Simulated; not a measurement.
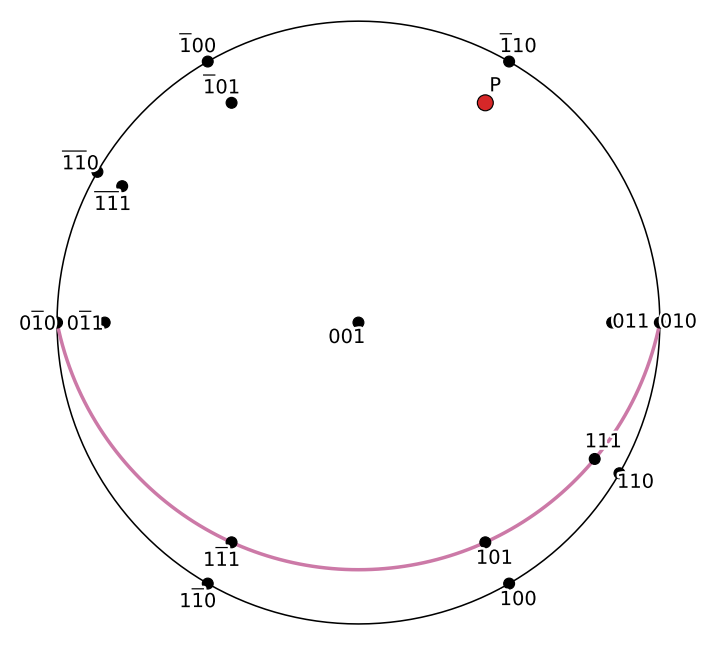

Stereographic projection of plane normals (upper hemisphere) centred on (0 0 1). Crystal: LaRh₃, the end point of a relaxation with DFT, PAW plane waves, pbe. The drawing is computed from the coordinates (standard cell, symmetry found to 0.002 Å).

a = 5.348 Å, b = 5.348 Å, c = 26.781 Å, α = 90.00°, β = 90.00°, γ = 120.00°.

**Index the pole marked P.**

P is (−1 1 1), in four indices (−1 1 0 1), 80.2° from the centre.

**Which zone does the coloured great circle trace?**

The zone [1 0 −1]: its poles satisfy h − l = 0.

**What is the angle between the normals of (−1 −1 1) and (1 −1 1), and what are their d_hkl = 1/|g|?**

89.0°; d = 2.661 Å and 4.564 Å.

Timing: the run behind this (12 atoms in its input) took 2.1 min on 2 threads of Arm Neoverse V1, with a peak memory of 0.82 GiB. The host was shared, so the time is rough. The program was a development build.
